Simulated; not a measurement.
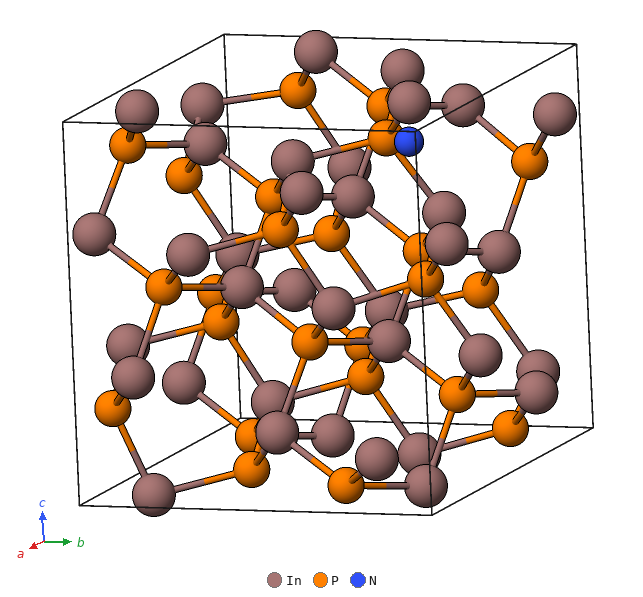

Shown here is a ball-and-stick view of the crystal, taken slightly off an axis. The simulation cell is outlined; an atom on or near a face, edge or corner is repeated at each equivalent position.

Caption:

Chemical formula In₂₄P₂₄N. The lattice is rhombohedral (trigonal R) and the space group R3 (No. 146). The cell has 49 atoms, namely 24 In, 24 P, 1 N. Each P has four In in a distorted tetrahedral arrangement. N is linked to three In in a trigonal pyramidal arrangement. Within bonding distance, the neighbour counts come to In 4 to 5 (mean 4.1). The bonds build a three-dimensional framework.

The model was built from a structure listed in the Materials Project, repeated into a supercell with a point defect put in. The atoms were relaxed in a fixed cell with DFT PBE, scalar-relativistic, plane waves, PAW.

Cost: the PBE relaxation behind this (49 atoms in its input) took 6.8 min on 4 threads of Intel Xeon at 2.5 GHz (Skylake/Cascade Lake), with a peak memory of 6.3 GiB. The host was shared with other jobs. The program was a development build.
